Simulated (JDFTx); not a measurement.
**CdO: geometry relaxation (part 2 of 4)**

CdO (P6₃mc, 4 atoms in the cell); Kohn-Sham DFT of a periodic cell, PBE, SG15-PBE-1.2, no spin polarisation (JDFTx 1.7.0 (patched build)); cutoff 1360.57 eV, 2×2×1 k-mesh, fermi-dirac of 0.05 eV. The structure derives from a Materials Project entry. The settings are looser than a standard set-up, so the numbers are not reference values.

Geometry of the input (Å; fractional positions):
```
3.6439  0.0000  0.0000
-1.8219  3.1557  0.0000
0.0000  0.0000  5.7285
Cd 0.3333  0.6667  0.9987
Cd 0.6667  0.3333  0.4987
O  0.3333  0.6667  0.3862
O  0.6667  0.3333  0.8862
```

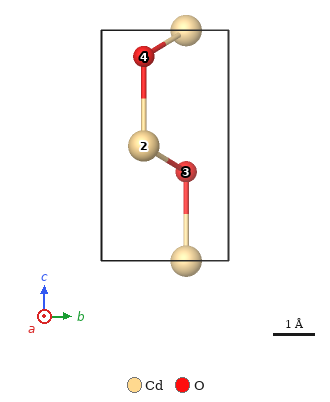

Figure 1. The starting structure (ball-and-stick view of the cell of the calculation, along the a axis; atoms are numbered from 1 in the order of the input).

Log, continued:
```
-------------------------------------
     Etot =     -342.8111570034337205
       TS =        0.0020111988512299
-------------------------------------
        F =     -342.8131682022849418

LatticeMinimize: Iter:   2  F: -342.813168202284942  |grad|_K:  8.100e-03  alpha:  1.000e+00  linmin: -9.645e-01

-------- Electronic minimization -----------
Will mix electronic density at each iteration.
	FillingsUpdate:  mu: +0.352371233  nElectrons: 52.000000
	FillingsUpdate:  mu: +0.343458398  nElectrons: 52.000000
SCF: Cycle:  0   F: -342.772081874085472   dF: -1.283e-01   |Residual|: 2.592e-01   |deigs|: 4.631e-03
	FillingsUpdate:  mu: +0.345092375  nElectrons: 52.000000
SCF: Cycle:  1   F: -342.807722179995721   dF: -3.564e-02   |Residual|: 9.688e-02   |deigs|: 1.051e-02
	FillingsUpdate:  mu: +0.346998596  nElectrons: 52.000000
[... 9 further cycles ...]
SCF: Cycle: 11   F: -342.814228739729458   dF: -4.596e-10   |Residual|: 5.358e-06   |deigs|: 3.375e-06
	FillingsUpdate:  mu: +0.346426248  nElectrons: 52.000000
SCF: Cycle: 12   F: -342.814228739820408   dF: -9.095e-11   |Residual|: 3.717e-06   |deigs|: 8.733e-07
SCF: Converged (|Delta E|<1.000000e-09 for 2 iters).

Setting wave functions to eigenvectors of Hamiltonian
# Lattice vectors:
R =
[      7.04637     -3.52319            0  ]
[ -2.74548e-12      6.10234            0  ]
[            0            0       10.554  ]
unit cell volume = 453.817

# Strain tensor in Cartesian coordinates:
[    0.0232954 -3.98802e-13            0  ]
[ -3.98707e-13    0.0232954            0  ]
[            0            0   -0.0250559  ]

# Stress tensor in Cartesian coordinates [Eh/a0^3]:
[   5.0327e-06            0            0  ]
[            0   5.0327e-06            0  ]
[            0            0  8.07106e-05  ]

# Ionic positions in cartesian coordinates:
ion Cd  -0.000000000069806   4.068225805273406  10.519235621299723 1
ion Cd   3.523186895597085   2.034112902635330   5.242211581386417 1
ion O  -0.000000000069806   4.068225805273406   4.097065564504252 1
ion O   3.523186895597085   2.034112902635330   9.374089604417559 1

# Forces in Cartesian coordinates:
force Cd   0.000000000000000   0.000000000000000  -0.003993431877712 1
force Cd  -0.000000000000000  -0.000000000000000  -0.003993431877711 1
force O   0.000000000000000   0.000000000000000   0.003936091481652 1
force O   0.000000000000000   0.000000000000000   0.003936091481652 1

# Energy components:
   Eewald =     -225.9522795010730363
       EH =       95.8443016701486101
     Eloc =     -258.7363128432310191
      Enl =      -36.3488646156843842
      Exc =      -34.7222776274638960
       KE =      117.1032391254299654
-------------------------------------
     Etot =     -342.8121937918737103
       TS =        0.0020349479466911
-------------------------------------
        F =     -342.8142287398204076

LatticeMinimize: Iter:   3  F: -342.814228739820408  |grad|_K:  9.278e-03  alpha:  1.000e+00  linmin: -4.390e-01

-------- Electronic minimization -----------
Will mix electronic density at each iteration.
	FillingsUpdate:  mu: +0.346426248  nElectrons: 52.000000
	FillingsUpdate:  mu: +0.335267002  nElectrons: 52.000000
SCF: Cycle:  0   F: -342.070954544981646   dF: -1.560e+00   |Residual|: 9.746e-01   |deigs|: 6.319e-02
	FillingsUpdate:  mu: +0.323039282  nElectrons: 52.000000
SCF: Cycle:  1   F: -342.700276289733722   dF: -6.293e-01   |Residual|: 3.764e-01   |deigs|: 3.097e-02
	FillingsUpdate:  mu: +0.360713642  nElectrons: 52.000000
[... 11 further cycles ...]
SCF: Cycle: 13   F: -342.816088992087884   dF: -8.205e-10   |Residual|: 4.969e-06   |deigs|: 2.258e-06
	FillingsUpdate:  mu: +0.336044486  nElectrons: 52.000000
SCF: Cycle: 14   F: -342.816088992257107   dF: -1.692e-10   |Residual|: 3.940e-06   |deigs|: 6.624e-07
SCF: Converged (|Delta E|<1.000000e-09 for 2 iters).

Setting wave functions to eigenvectors of Hamiltonian
# Lattice vectors:
R =
[      7.27326     -3.63663            0  ]
[ -6.81531e-12      6.29883            0  ]
[            0            0       10.047  ]
unit cell volume = 460.284

# Strain tensor in Cartesian coordinates:
[    0.0562444 -9.89828e-13            0  ]
[  -9.8974e-13    0.0562444            0  ]
[            0            0   -0.0718931  ]

# Stress tensor in Cartesian coordinates [Eh/a0^3]:
[  0.000136787            0            0  ]
[            0  0.000136787            0  ]
[            0            0  7.30352e-05  ]

# Ionic positions in cartesian coordinates:
ion Cd  -0.000000000074352   4.199218428337743   9.924425591129793 1
ion Cd   3.636629834870493   2.099609214165464   4.900914758667049 1
ion O  -0.000000000074352   4.199218428337743   3.989694712675112 1
ion O   3.636629834870493   2.099609214165464   9.013205545137858 1

# Forces in Cartesian coordinates:
force Cd  -0.000000000000000   0.000000000000000  -0.008151914005391 1
force Cd   0.000000000000000  -0.000000000000000  -0.008151914005391 1
force O   0.000000000000000   0.000000000000000   0.008096686642491 1
force O   0.000000000000000   0.000000000000000   0.008096686642490 1

# Energy components:
   Eewald =     -224.6321515847548653
       EH =       96.7486123655680643
     Eloc =     -260.9143210401628039
      Enl =      -36.3431658827497301
      Exc =      -34.7036975922521052
       KE =      117.0306075517699327
-------------------------------------
     Etot =     -342.8141161825815288
       TS =        0.0019728096755787
-------------------------------------
        F =     -342.8160889922571073

LatticeMinimize: Iter:   4  F: -342.816088992257107  |grad|_K:  2.048e-02  alpha:  1.000e+00  linmin: -3.193e-02

-------- Electronic minimization -----------
Will mix electronic density at each iteration.
	FillingsUpdate:  mu: +0.336044486  nElectrons: 52.000000
	FillingsUpdate:  mu: +0.332817271  nElectrons: 52.000000
SCF: Cycle:  0   F: -341.898222096656866   dF: -1.560e+00   |Residual|: 1.028e+00   |deigs|: 6.802e-02
	FillingsUpdate:  mu: +0.311552340  nElectrons: 52.000000
SCF: Cycle:  1   F: -342.674994495330395   dF: -7.768e-01   |Residual|: 4.005e-01   |deigs|: 2.933e-02
	FillingsUpdate:  mu: +0.356222889  nElectrons: 52.000000
[... 11 further cycles ...]
SCF: Cycle: 13   F: -342.816621355759935   dF: -3.643e-10   |Residual|: 8.550e-06   |deigs|: 3.205e-06
	FillingsUpdate:  mu: +0.329103242  nElectrons: 52.000000
SCF: Cycle: 14   F: -342.816621355924440   dF: -1.645e-10   |Residual|: 4.114e-06   |deigs|: 4.003e-07
SCF: Converged (|Delta E|<1.000000e-09 for 2 iters).

Setting wave functions to eigenvectors of Hamiltonian
# Lattice vectors:
R =
[      7.48661      -3.7433            0  ]
[ -1.09927e-11      6.48359            0  ]
[            0            0      9.56842  ]
unit cell volume = 464.452

# Strain tensor in Cartesian coordinates:
[    0.0872277 -1.59656e-12            0  ]
[ -1.59639e-12    0.0872277            0  ]
[            0            0    -0.116105  ]

# Stress tensor in Cartesian coordinates [Eh/a0^3]:
[  0.000247775            0            0  ]
[            0  0.000247775            0  ]
[            0            0  9.11622e-05  ]

# Ionic positions in cartesian coordinates:
ion Cd  -0.000000000078829   4.322396058785146   9.356427091110305 1
ion Cd   3.743304792007290   2.161198029387077   4.572217326441984 1
ion O  -0.000000000078829   4.322396058785146   3.894877115115245 1
ion O   3.743304792007290   2.161198029387077   8.679086879783567 1

# Forces in Cartesian coordinates:
force Cd   0.000000000000000   0.000000000000000  -0.011640186975463 1
force Cd   0.000000000000000   0.000000000000000  -0.011640186975464 1
force O   0.000000000000000   0.000000000000000   0.011593839790831 1
force O  -0.000000000000000  -0.000000000000000   0.011593839790831 1

# Energy components:
   Eewald =     -223.5675908633286610
       EH =       97.5498809461919620
     Eloc =     -262.7365991298729568
      Enl =      -36.3425360284150472
      Exc =      -34.6890488892709357
       KE =      116.9710569694600792
-------------------------------------
     Etot =     -342.8148369952356234
       TS =        0.0017843606887936
-------------------------------------
        F =     -342.8166213559244397

LatticeMinimize: Iter:   5  F: -342.816621355924440  |grad|_K:  3.202e-02  alpha:  1.805e-01  linmin:  2.461e-03
LatticeMinimize: 	Bad step direction: g.d > 0.
LatticeMinimize: 	Undoing step.

-------- Electronic minimization -----------
Will mix electronic density at each iteration.
	FillingsUpdate:  mu: +0.329103242  nElectrons: 52.000000
	FillingsUpdate:  mu: +0.329101800  nElectrons: 52.000000
SCF: Cycle:  0   F: -342.816621355542281   dF: +3.820e-10   |Residual|: 1.464e-05   |deigs|: 1.431e-10
	FillingsUpdate:  mu: +0.329104509  nElectrons: 52.000000
SCF: Cycle:  1   F: -342.816621355244649   dF: +2.976e-10   |Residual|: 2.062e-05   |deigs|: 1.804e-06
	FillingsUpdate:  mu: +0.329103001  nElectrons: 52.000000
[... 3 further cycles ...]
SCF: Cycle:  5   F: -342.816621355978555   dF: +3.013e-12   |Residual|: 7.046e-08   |deigs|: 1.784e-08
	FillingsUpdate:  mu: +0.329103068  nElectrons: 52.000000
SCF: Cycle:  6   F: -342.816621355983102   dF: -4.547e-12   |Residual|: 5.392e-08   |deigs|: 7.198e-09
SCF: Converged (|Residual|<1.000000e-07 for 2 iters).

Setting wave functions to eigenvectors of Hamiltonian
LatticeMinimize: 	Step failed: resetting history.
# Lattice vectors:
R =
[      7.48661      -3.7433            0  ]
[ -1.09927e-11      6.48359            0  ]
[            0            0      9.56842  ]
unit cell volume = 464.452

# Strain tensor in Cartesian coordinates:
[    0.0872277 -1.59656e-12            0  ]
[ -1.59639e-12    0.0872277            0  ]
[            0            0    -0.116105  ]

# Stress tensor in Cartesian coordinates [Eh/a0^3]:
[  0.000247828            0            0  ]
[            0  0.000247828            0  ]
[            0            0  9.12094e-05  ]

# Ionic positions in cartesian coordinates:
ion Cd  -0.000000000078829   4.322396058785146   9.356427091110305 1
ion Cd   3.743304792007290   2.161198029387077   4.572217326441984 1
ion O  -0.000000000078829   4.322396058785146   3.894877115115245 1
ion O   3.743304792007290   2.161198029387077   8.679086879783567 1

# Forces in Cartesian coordinates:
force Cd   0.000000000000000   0.000000000000000  -0.011641587336178 1
force Cd  -0.000000000000000   0.000000000000000  -0.011641587336178 1
force O   0.000000000000000   0.000000000000000   0.011594207020465 1
force O   0.000000000000000   0.000000000000000   0.011594207020465 1

# Energy components:
   Eewald =     -223.5675908633286610
       EH =       97.5499034508854805
     Eloc =     -262.7366316702546669
      Enl =      -36.3425448146311965
      Exc =      -34.6890547681148007
       KE =      116.9710816440276631
-------------------------------------
     Etot =     -342.8148370214162242
       TS =        0.0017843345668984
-------------------------------------
        F =     -342.8166213559831021

LatticeMinimize: Iter:   6  F: -342.816621355983102  |grad|_K:  3.203e-02

-------- Electronic minimization -----------
Will mix electronic density at each iteration.
	FillingsUpdate:  mu: +0.329103068  nElectrons: 52.000000
	FillingsUpdate:  mu: +0.335056935  nElectrons: 52.000000
SCF: Cycle:  0   F: -342.802644858202200   dF: -1.291e-02   |Residual|: 1.229e-01   |deigs|: 9.075e-04
	FillingsUpdate:  mu: +0.328745166  nElectrons: 52.000000
SCF: Cycle:  1   F: -342.812773129431321   dF: -1.013e-02   |Residual|: 5.932e-02   |deigs|: 6.451e-03
	FillingsUpdate:  mu: +0.336475437  nElectrons: 52.000000
[... 8 further cycles ...]
SCF: Cycle: 10   F: -342.817618533889686   dF: -7.207e-10   |Residual|: 6.683e-06   |deigs|: 8.447e-07
	FillingsUpdate:  mu: +0.331786299  nElectrons: 52.000000
SCF: Cycle: 11   F: -342.817618534013945   dF: -1.243e-10   |Residual|: 2.797e-06   |deigs|: 1.406e-06
SCF: Converged (|Delta E|<1.000000e-09 for 2 iters).

Setting wave functions to eigenvectors of Hamiltonian
LatticeMinimize: 	Wolfe criterion not satisfied: alpha: 1  (E-E0)/|gdotd0|: -0.972244  gdotd/gdotd0: 0.944255 (taking cubic step)

-------- Electronic minimization -----------
Will mix electronic density at each iteration.
	FillingsUpdate:  mu: +0.331786299  nElectrons: 52.000000
	FillingsUpdate:  mu: +0.343822723  nElectrons: 52.000000
SCF: Cycle:  0   F: -342.762815364343965   dF: -5.491e-02   |Residual|: 2.429e-01   |deigs|: 3.617e-03
	FillingsUpdate:  mu: +0.333079686  nElectrons: 52.000000
SCF: Cycle:  1   F: -342.806816445912830   dF: -4.400e-02   |Residual|: 1.007e-01   |deigs|: 1.165e-02
	FillingsUpdate:  mu: +0.345968006  nElectrons: 52.000000
[... 9 further cycles ...]
SCF: Cycle: 11   F: -342.819446465516876   dF: -9.396e-11   |Residual|: 8.120e-06   |deigs|: 1.297e-06
	FillingsUpdate:  mu: +0.337268655  nElectrons: 52.000000
SCF: Cycle: 12   F: -342.819446465678936   dF: -1.621e-10   |Residual|: 2.165e-06   |deigs|: 5.785e-07
SCF: Converged (|Delta E|<1.000000e-09 for 2 iters).

Setting wave functions to eigenvectors of Hamiltonian
# Lattice vectors:
R =
[      7.44228     -3.72114            0  ]
[ -1.00553e-11      6.44521            0  ]
[            0            0      9.54755  ]
unit cell volume = 457.968

# Strain tensor in Cartesian coordinates:
[    0.0807905 -1.46043e-12            0  ]
[ -1.46026e-12    0.0807905            0  ]
[            0            0    -0.118032  ]

# Stress tensor in Cartesian coordinates [Eh/a0^3]:
[  0.000216848            0            0  ]
[            0  0.000216848            0  ]
[            0            0   0.00014238  ]

# Ionic positions in cartesian coordinates:
ion Cd  -0.000000000077859   4.296804367325945   9.301227587101986 1
ion Cd   3.721141737079695   2.148402183657945   4.527451458223232 1
ion O  -0.000000000077859   4.296804367325945   3.921177534713517 1
ion O   3.721141737079695   2.148402183657945   8.694953663592273 1

# Forces in Cartesian coordinates:
force Cd   0.000000000000000  -0.000000000000000  -0.009022008631808 1
force Cd  -0.000000000000000  -0.000000000000000  -0.009022008631808 1
force O   0.000000000000000   0.000000000000000   0.009028547243710 1
force O   0.000000000000000  -0.000000000000000   0.009028547243709 1

# Energy components:
   Eewald =     -224.8511533155242148
       EH =       96.6720670043727353
     Eloc =     -260.5836256198741125
      Enl =      -36.3491795864285905
      Exc =      -34.6963730183233068
       KE =      116.9905818122130086
-------------------------------------
     Etot =     -342.8176827235644737
       TS =        0.0017637421144702
-------------------------------------
        F =     -342.8194464656789364

LatticeMinimize: Iter:   7  F: -342.819446465678936  |grad|_K:  2.716e-02  alpha:  3.000e+00  linmin: -2.354e-01

-------- Electronic minimization -----------
Will mix electronic density at each iteration.
	FillingsUpdate:  mu: +0.337268655  nElectrons: 52.000000
	FillingsUpdate:  mu: +0.429014741  nElectrons: 52.000000
SCF: Cycle:  0   F: -341.723051914323491   dF: -1.038e+00   |Residual|: 1.111e+00   |deigs|: 6.387e-02
	FillingsUpdate:  mu: +0.376230709  nElectrons: 52.000000
SCF: Cycle:  1   F: -342.681593928160339   dF: -9.585e-01   |Residual|: 3.807e-01   |deigs|: 7.207e-02
	FillingsUpdate:  mu: +0.402828619  nElectrons: 52.000000
[... 11 further cycles ...]
SCF: Cycle: 13   F: -342.826824377126627   dF: -3.106e-10   |Residual|: 1.562e-05   |deigs|: 2.369e-06
	FillingsUpdate:  mu: +0.385781741  nElectrons: 52.000000
SCF: Cycle: 14   F: -342.826824377344678   dF: -2.181e-10   |Residual|: 4.083e-06   |deigs|: 3.858e-06
SCF: Converged (|Delta E|<1.000000e-09 for 2 iters).

Setting wave functions to eigenvectors of Hamiltonian
# Lattice vectors:
R =
[      7.26879     -3.63439            0  ]
[ -6.44268e-12      6.29495            0  ]
[            0            0      9.27739  ]
unit cell volume = 424.503

# Strain tensor in Cartesian coordinates:
[    0.0555946 -9.35777e-13            0  ]
[ -9.35625e-13    0.0555946            0  ]
[            0            0    -0.142989  ]

# Stress tensor in Cartesian coordinates [Eh/a0^3]:
[  6.86597e-06            0            0  ]
[            0  6.86597e-06            0  ]
[            0            0  0.000103145  ]

# Ionic positions in cartesian coordinates:
ion Cd  -0.000000000074093   4.196635255578487   8.943740823254140 1
ion Cd   3.634392741639182   2.098317627786022   4.305044391413245 1
ion O  -0.000000000074093   4.196635255578487   3.904520553704567 1
ion O   3.634392741639182   2.098317627786022   8.543216985545465 1

# Forces in Cartesian coordinates:
force Cd   0.000000000000000  -0.000000000000000  -0.007753587371552 1
force Cd  -0.000000000000000   0.000000000000000  -0.007753587371552 1
force O  -0.000000000000000   0.000000000000000   0.007770040448645 1
force O  -0.000000000000000  -0.000000000000000   0.007770040448645 1

# Energy components:
   Eewald =     -230.9460410789341154
       EH =       92.8920533614202100
     Eloc =     -250.8139839097603385
      Enl =      -36.4077020678773664
      Exc =      -34.7649932224584006
       KE =      117.2154790711455803
-------------------------------------
     Etot =     -342.8251878464644165
       TS =        0.0016365308802748
-------------------------------------
        F =     -342.8268243773446784

LatticeMinimize: Iter:   8  F: -342.826824377344678  |grad|_K:  1.656e-02  alpha:  1.000e+00  linmin: -4.730e-01
```

The PBE cell relaxation behind this (4 atoms in its input) took 6.4 min (wall time) on one thread of Arm Neoverse V2. Command: `jdftx -c 1 -i CdO.in -o CdO.out`. The host was shared with other jobs, which can slow a run.
